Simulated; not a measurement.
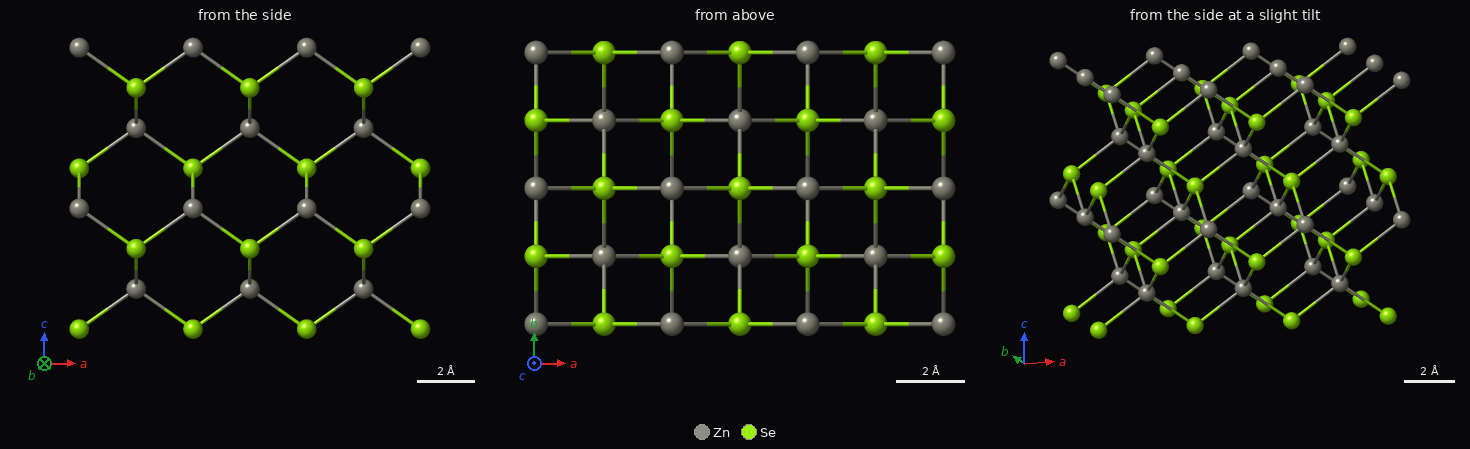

A ball-and-stick picture of a periodic slab, seen from the side, from above and from the side at a slight tilt. The surface normal points up in side views; the vacuum is left out. 3×2 cells are drawn in the plane, with atoms at the edges repeated.

The cell holds 4 Zn, 4 Se.

Name the terminations.

Answer. The top face ends in Zn, the bottom face in Se. The faces differ, so the slab can carry a dipole.

Estimate the thickness.

Answer. About 10 Å from the lowest to the highest atom.

Give the sequence of planes from the top.

Answer. Eight planes: Zn / Se / Zn / Se / Zn / Se / Zn / Se.

The structure was taken from a structure as deposited in the Crystallography Open Database. The crystal was then opened or pressed together across a cut. It was the input of a calculation with the program.

Run time: the PBE single point behind this (8 atoms in its input) took 17 s on 2 threads of Intel Xeon 6975P-C (Granite Rapids), with a peak memory of 0.79 GiB. The host was shared, and the program was a development build.
